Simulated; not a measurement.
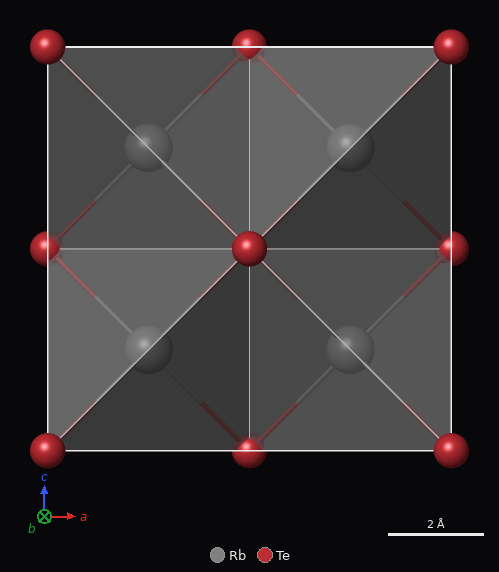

Starting structure of a crystal of Rb₂Te (set up in Fm-3m). The picture is a polyhedral view of the conventional cell (4 times the calculation's cell), seen along the b axis. Lengths and directions refer to the drawn axes.

The calculation used DFT PBE+D3(BJ), scalar-relativistic, plane waves, PAW.

Input
```yaml
crystal:
  lattice:
    - [0.0, 4.28110456, 4.28110456]
    - [4.28110456, 0.0, 4.28110456]
    - [4.28110456, 4.28110456, 0.0]
  atoms:
    - { symbol: Rb, position: [0.25, 0.25, 0.25] }
    - { symbol: Rb, position: [0.75, 0.75, 0.75] }
    - { symbol: Te, position: [0.0, 0.0, 0.0] }
basis:
  ecutwfc: 420
kpoints:
  mp_grid: { grid: [6, 6, 6] }
hamiltonian:
  xc: pbe
  dispersion: d3bj
scf:
  occupations: { method: gaussian, width: 0.02 }
output:
  forces: true
  stress: true
  eigenvalues: true
relax:
  adjacent_minimum: "off"
  f_tol: 0.01
  max_steps: 80
  cell: { stress_tol: 0.05 }
```

Launched with:
```bash
dft run input.yaml --threads 1 --pin off --max-ram 2048MiB --backend cpu --events-out ev --progress --plain --runs-dir out
```

**Predict the outcome.**

The energy falls by 2.7 meV per atom in 2 accepted moves (3 points after the start). All forces vanish by symmetry, so only the cell relaxes. Pressure: −0.44 GPa at the start and 0.02 GPa at the end. The SCF was repeated once at an unchanged geometry on a basis and grid sized afresh for the cell, which shifted the energy by 0.1 meV per atom at most. No atom moves by more than 0.005 Å relative to the cell. The drawn cell changes as follows: a = b = c 8.562 → 8.452 Å (−1.3 %); the volume changes by −3.8 %. Some distances before and after: Rb1–Te3 3.708 → 3.660 Å. The space group stays Fm-3m (No. 225).

After the run, drawn alike:

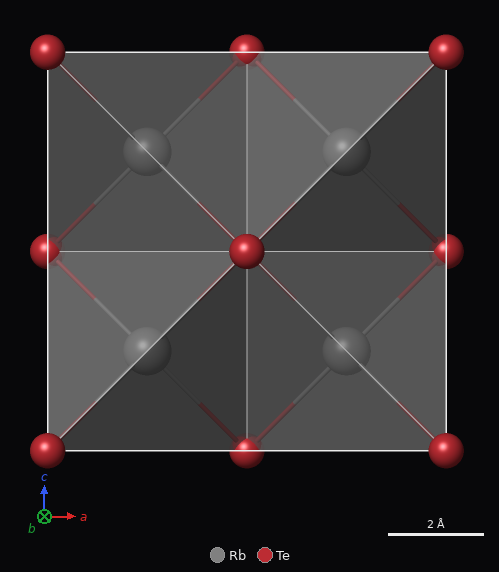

The PBE+D3(BJ) cell relaxation behind this (3 atoms in its input) took 13 s (wall time) on one thread of Arm Neoverse V1, with a peak memory of 0.41 GiB. The host was shared with other jobs. The program was a development build.
